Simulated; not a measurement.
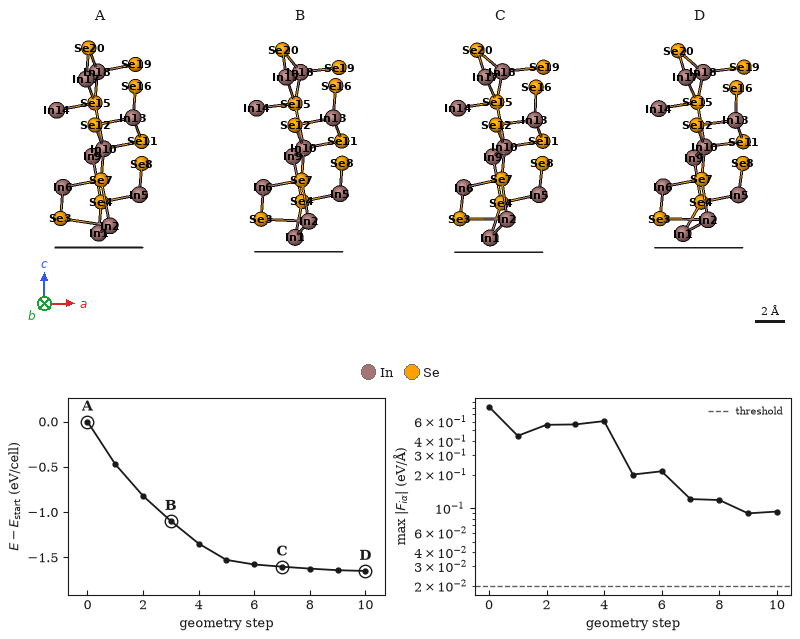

Frames of a relaxation of a slab of composition InSe (cut from the C2/m phase), marked on the history of the run. A ball-and-stick model of the cell of the calculation, outlined in the plane, without the vacuum (origin shifted), seen along the b axis.

Case: (1 1 1) slab, atoms relaxed. The slab is the (1 1 1) face of InSe.

These are results of DFT PBE+D3(BJ), scalar-relativistic, plane waves, PAW, not measurements. (plane-wave cutoff 420 eV; k-point mesh 6 × 6 × 1; occupations gaussian; smearing width 0.05 eV; no spin polarisation; dipole correction; atoms relaxed in a fixed cell; force threshold 0.02 eV/Å; at most 60 steps)

### What happens along the run?

The run was cut off at its time limit before it had confirmed the relaxation, so the last structure need not be the relaxed one. The largest move relative to the layer's centre is that of In1, 1.11 Å within the plane. By element the largest moves are In 1.11 Å, Se 0.84 Å. The cell doesn't change. Some distances before and after: Se19–Se20 3.609 → 2.439 Å, In17–Se19 3.978 → 3.452 Å, In2–Se7 3.488 → 2.989 Å, In1–In2 2.805 → 3.141 Å. Among the angles between lasting bonds that change: In17–In18–Se20 139.6° → 108.4°, Se19–In18–Se20 91.7° → 121.0°, In2–In1–Se4 113.5° → 84.4°. The energy falls by 1.649 eV per cell of the calculation in 10 geometry steps. The largest force component goes from 0.82 to 0.093 eV/Å. From step 0 to 3: Se20 moves most (0.49 Å), energy −1.097 eV per cell of the calculation. From step 3 to 7: Se20 moves most (0.40 Å), energy −0.504 eV per cell of the calculation. From step 7 to 10: In1 moves most (0.59 Å), energy −47.2 meV per cell of the calculation.

| step | E − E(0), meV/atom | largest force component, eV/Å |
| --- | --- | --- |
| 0 | 0.00 | 0.8153 |
| 1 | -23.49 | 0.4464 |
| 2 | -40.99 | 0.5605 |
| 3 | -54.86 | 0.5649 |
| 4 | -67.29 | 0.6053 |
| 5 | -76.31 | 0.2003 |
| 6 | -78.87 | 0.2142 |
| 7 | -80.06 | 0.1206 |
| 8 | -81.14 | 0.1182 |
| 9 | -82.03 | 0.0897 |
| 10 | -82.43 | 0.0931 |

The PBE+D3(BJ) relaxation behind this (20 atoms in its input) was stopped at its time limit after 76 min of wall time on 2 threads of Intel Xeon Platinum 8259CL (Skylake/Cascade Lake), with a peak memory of 3.9 GiB. The command was `dft run input.yaml --threads 2 --pin off --max-ram 5120MiB --backend cpu --events-out ev --progress --plain --runs-dir out`. The host was shared, so the time is rough. The program was a development build.
